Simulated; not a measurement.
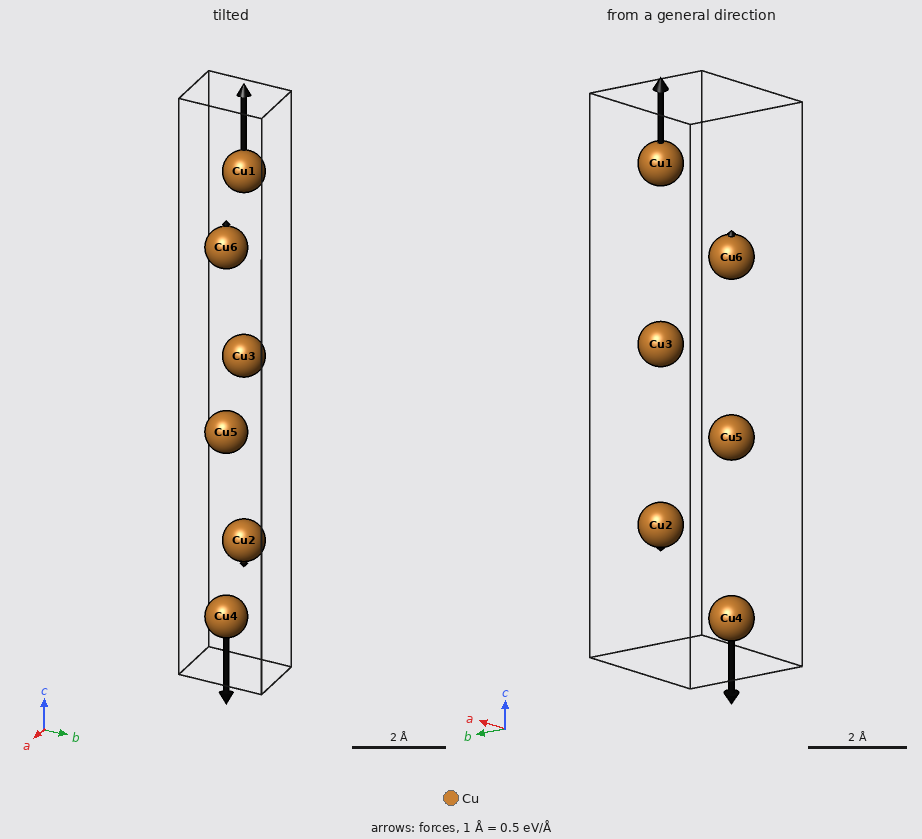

Spheres-only drawing of the structure, looking slightly off an axis and from a general direction. The frame is the simulation cell; atoms at its boundary are shown with their periodic copies. The arrows are the computed forces on the atoms.

System: Cu. Setup: unnamed code, DFT PBEsol, scalar-relativistic, plane waves, PAW; E_cut = 420 eV, 27×27×5 k-mesh, Gaussian smearing of 0.15 eV, no spin polarisation.

Question: Do the forces show a relaxed structure?

Answer: No. The atoms still feel forces of up to about 0.76 eV/Å, far above a usual threshold of 0.01 to 0.03 eV/Å.

Question: Find the atom with the largest force.

Answer: Cu1 and Cu4, about 0.76 eV/Å.

The structure was taken from a structure listed in the Materials Project. The crystal was then opened or pressed together across a cut. It was run through an electronic-structure code as a DFT input.

Timing: the PBEsol single point behind this (6 atoms in its input) took 41 s of wall time on 2 threads of Intel Xeon Platinum 8259CL (Skylake/Cascade Lake), with a peak memory of 1.3 GiB. The host was shared, and the program was a development build.
